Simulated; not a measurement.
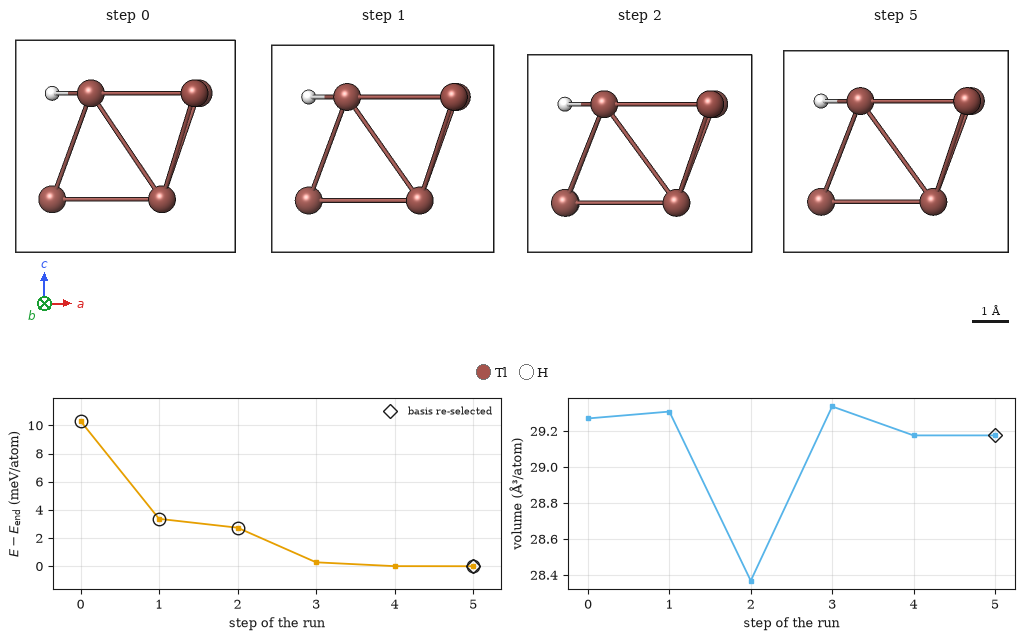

Frames of a relaxation of crystalline Tl₈H (set up in P-6m2), marked on the history of the run. A ball-and-stick model of the cell of the calculation, seen along the b axis.

Case: 1 H put on empty site 2 of 4 host cells, relaxed.

These are results of DFT PBE, scalar-relativistic, plane waves, PAW, not measurements.

The input:
```yaml
crystal:
  lattice:
    - [7.1401904533, 0.0, 0.0]
    - [-3.5700952266, 6.1835863204, 0.0]
    - [0.0, 0.0, 5.966494732]
  atoms:
    - { symbol: Tl, position: [0.1666666667, 0.3333333333, 0.25] }
    - { symbol: Tl, position: [0.1668852709, 0.8334426354, 0.25] }
    - { symbol: Tl, position: [0.6665573646, 0.3331147291, 0.25] }
    - { symbol: Tl, position: [0.6665573646, 0.8334426354, 0.25] }
    - { symbol: Tl, position: [0.3426829774, 0.1573170226, 0.75] }
    - { symbol: Tl, position: [0.3426829774, 0.6853659549, 0.75] }
    - { symbol: Tl, position: [0.8146340451, 0.1573170226, 0.75] }
    - { symbol: Tl, position: [0.8333333333, 0.6666666667, 0.75] }
    - { symbol: H, position: [0.1666666667, 0.3333333333, 0.75] }
basis:
  ecutwfc: 420
kpoints:
  mp_grid: { grid: [6, 6, 6] }
hamiltonian:
  xc: pbe
scf:
  occupations: { method: gaussian, width: 0.1 }
output:
  forces: true
  stress: true
  eigenvalues: true
relax:
  adjacent_minimum: "off"
  f_tol: 0.025
  max_steps: 70
  cell: { stress_tol: 0.12 }
```

Run as
```bash
dft run input.yaml --threads 2 --pin off --max-ram 5120MiB --backend cpu --events-out ev --progress --plain --runs-dir out
```

Describe the path.

Answer. Over 4 accepted moves (5 points after the start) the energy falls by 10.3 meV per atom. Largest force component: 0.042 eV/Å at the start, 0.0039 eV/Å at the end. Pressure: −0.07 GPa at the start and −0.02 GPa at the end. At 1 point the geometry stayed and the basis and grid were re-selected for the new cell (energy shift of less than 0.05 meV per atom at most each time). The largest moves relative to the cell, 0.012 Å, are those of Tl5, Tl6 and Tl7. Tl6 goes along [−1 −2 0]. H stays in place. Cell: a = b 7.140 → 7.309 Å (+2.4 %), c 5.966 → 5.676 Å (−4.9 %). Volume −0.3 %. Some distances before and after: Tl5–Tl6 3.370 → 3.470 Å, Tl1–Tl5 3.693 → 3.601 Å, Tl2–Tl3 3.572 → 3.664 Å, Tl2–Tl5 3.594 → 3.504 Å. Bond angles that change, for instance: Tl5–Tl2–Tl5 112.2° → 108.2°, Tl5–Tl2–Tl6 55.9° → 59.4°. The space group stays P-6m2 (No. 187). Energy changes below include the shifts from bases selected anew. From step 0 to 1: Tl atoms move most (0.04 Å), volume +0.1 %, energy −6.9 meV per atom. From step 1 to 2: Tl atoms move most (0.03 Å), volume −3.2 %, energy −0.6 meV per atom. From step 2 to 5: Tl atoms move most (0.02 Å), volume +2.8 %, energy −2.7 meV per atom.

Cost: the PBE cell relaxation behind this (9 atoms in its input) took 2 min of wall time on 2 threads of Arm Neoverse V1, with a peak memory of 0.68 GiB. The machine was shared, and the program was a development build.
